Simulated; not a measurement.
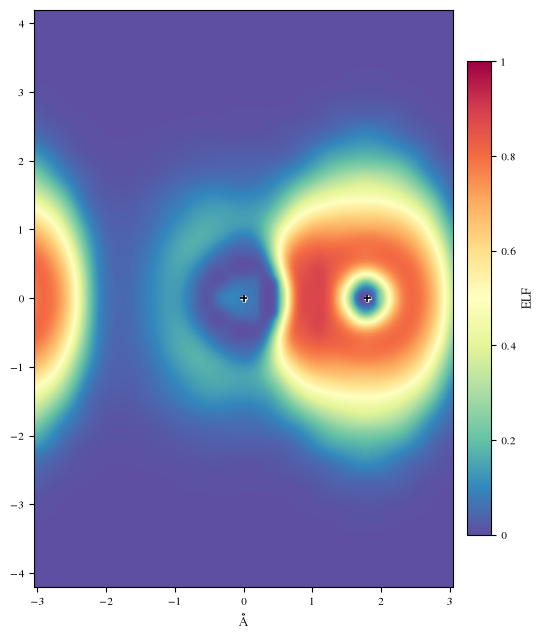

The ELF on a plane through atoms (crosses mark nuclei in the plane).

These are results of DFT PBE+D3(BJ), scalar-relativistic, plane waves, PAW, not measurements.

Candidates:
A. AlN (slab), a = 3.12 Å, b = 3.12 Å, c = 28.00 Å, α = 90.00°, β = 90.00°, γ = 120.00°. 
B. Te$_{2}$Mo, a = 3.50 Å, b = 3.50 Å, c = 27.41 Å, α = 90.00°, β = 90.00°, γ = 120.00°. Space group P6₃/mmc; a structure from a database of computed crystals, not necessarily the ambient phase; computed without spin polarisation.
C. ZrBrN, a = 3.60 Å, b = 4.11 Å, c = 8.68 Å, α = 90.00°, β = 90.00°, γ = 90.00°. Space group Pmmn.

Q: Which system is this?

A: Candidate A: AlN on the (110) plane of the calculation cell, a cut from vacuum to vacuum, which holds Al and N. Al–N (1.80 Å): the ELF peaks at about 0.90 in the valence shell of N, 0.7 Å from its nucleus, and is about 0.90 at the midpoint.

Timing: 3 timed runs behind this (inputs of 2 to 12 atoms) took 5.4 to 81 s of wall time each, on 1 to 2 threads of AMD EPYC 7R43 (Zen 3), where recorded. Some hosts were shared, so the times are rough. The program was a development build.
